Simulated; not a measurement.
TePd (space group P6_3/mmc, No. 194). Coordinates: the geometry relaxed with DFT PBE, scalar-relativistic, plane waves, PAW.

```cif
data_structure
_symmetry_space_group_name_H-M 'P6_3/mmc'
_symmetry_Int_Tables_number 194
_cell_length_a 4.2153
_cell_length_b 4.2153
_cell_length_c 5.7395
_cell_angle_alpha 90.000
_cell_angle_beta 90.000
_cell_angle_gamma 120.000
_cell_volume 88.32
loop_
_atom_site_label
_atom_site_type_symbol
_atom_site_symmetry_multiplicity
_atom_site_Wyckoff_symbol
_atom_site_fract_x
_atom_site_fract_y
_atom_site_fract_z
_atom_site_occupancy
Te1 Te 2 c 0.33333 0.66667 0.25000 1
Pd1 Pd 2 a 0.00000 0.00000 0.00000 1
```

Bonds are taken as Pd–Pd below 3.2 Å and Pd–Te below 3.2 Å; no other contact counts. The graph is simplified in the usual way: terminal and isolated atoms are pruned, two-connected atoms become edges.

Derive the underlying net.

The result is a binodal (6,8)-connected, three-periodic net: Te is a 6-connected node; Pd is an 8-connected node, in the ratio 1:1. It is a single net, without interpenetration.

| node | links | point symbol | coordination sequence |
| --- | --- | --- | --- |
| Te | 6 | 3³·4⁶·5⁶ | 6 24 56 96 152 |
| Pd | 8 | 3⁶·4¹²·5⁶·6⁴ | 8 26 56 98 152 |

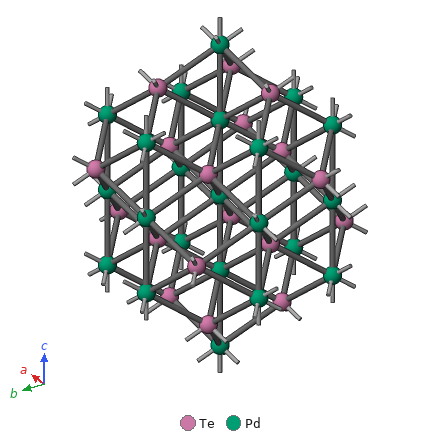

Nodes are coloured by topological kind. Edges to nodes outside the piece are drawn as stubs.

Timing: a run of the PBE cell relaxation behind this (4 atoms in its input) needed 1.8 min on one thread of Arm Neoverse V1. The command was `dft run input.yaml --threads 1 --pin off --max-ram 2560MiB --backend cpu --events-out ev --progress --plain --runs-dir out`. The host was shared with other jobs. The program was a development build.
